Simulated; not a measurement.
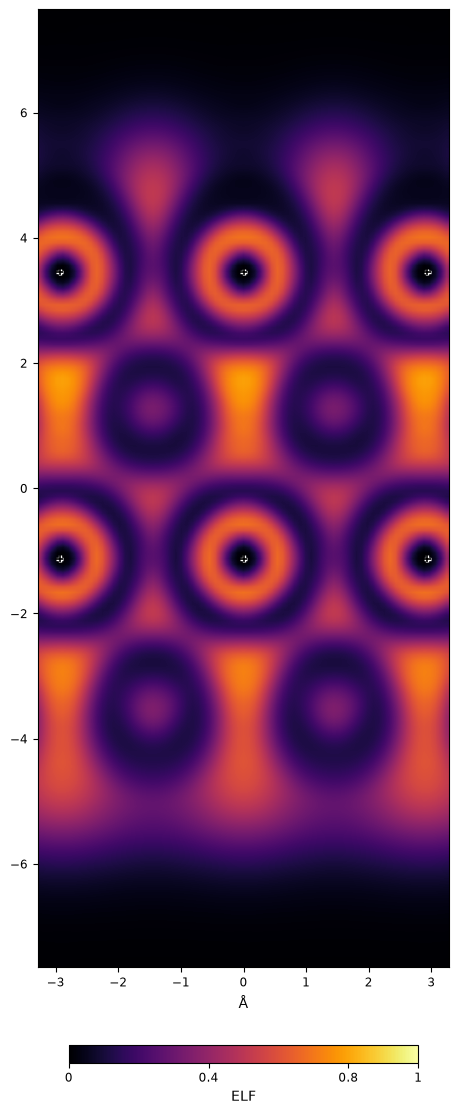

The ELF on a plane through atoms (crosses mark nuclei in the plane).

Theory: DFT PBE, scalar-relativistic, plane waves, PAW.

Candidates:
A. Ir, a = 3.87 Å, b = 3.87 Å, c = 3.87 Å, α = 90.00°, β = 90.00°, γ = 90.00°. Space group Fm-3m; computed without spin polarisation.
B. ScAl (slab), a = 3.38 Å, b = 3.38 Å, c = 26.83 Å, α = 90.00°, β = 90.00°, γ = 90.00°. 
C. Ti (slab), a = 5.88 Å, b = 5.88 Å, c = 23.98 Å, α = 90.00°, β = 90.00°, γ = 120.00°. Relaxed with some atoms held in place (force components of up to 0.6 eV/Å remain on those); computed without spin polarisation.

Question: Which candidate gave the map?

Answer: Candidate C: Ti on the (100) plane of the calculation cell, a cut from vacuum to vacuum, which holds Ti. Ti–Ti (2.94 Å): the ELF is about 0.25 at the midpoint: no shared electron pair shows on this line.

Time and hardware: 3 timed runs behind this took 5.3 s to 1.8 min of wall time each, on 1 to 4 threads of Arm Neoverse V1 or Arm Neoverse V2. The hosts were shared, so the times are rough. The program was a development build.
